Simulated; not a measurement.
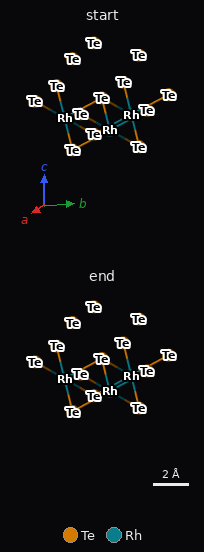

The structure of solid Te2Rh (set up in P-3m1) before (top) and after (bottom) a relaxation, at one scale.

The picture is a ball-and-stick view of the atoms within 4.2 Å of the atom that moves most (axes of the cell of the calculation), seen slightly off an axis.

Theory: DFT PBE+D3(BJ), scalar-relativistic, plane waves, PAW. (plane-wave cutoff 420 eV; k-point mesh 12 × 12 × 8; occupations gaussian; smearing width 0.1 eV; no spin polarisation; cell and atoms relaxed; force threshold 0.005 eV/Å; at most 80 steps)

> Describe what moved and what it gained.

The largest moves relative to the cell, 0.061 Å, are those of Te atoms. Rh stays in place. The drawn cell changes as follows: a = b 3.920 → 3.916 Å (−0.1 %), c 5.410 → 5.266 Å (−2.7 %); the volume changes by −2.9 %. Some distances before and after: Rh–Te 2.637 → 2.647 Å. The space group stays P-3m1 (No. 164). The energy falls by 8.9 meV per atom in 5 accepted moves (7 points after the start). Largest force component: 0.37 eV/Å at the start, 0.00028 eV/Å at the end. Pressure: 0.12 GPa at the start and 0.00 GPa at the end. The line search rejected the trial step at point 1 of the run, counted from 0. At 1 point the geometry stayed and the basis and grid were re-selected for the new cell (energy shift of 0.2 meV per atom at most each time).

Run time: a run of the PBE+D3(BJ) cell relaxation behind this (3 atoms in its input) took 1.8 min (wall time) on one thread of Arm Neoverse V2. Command: `dft run input.yaml --threads 1 --pin off --max-ram 2560MiB --backend cpu --events-out ev --progress --plain --runs-dir out`. The host was shared, and the program was a development build.
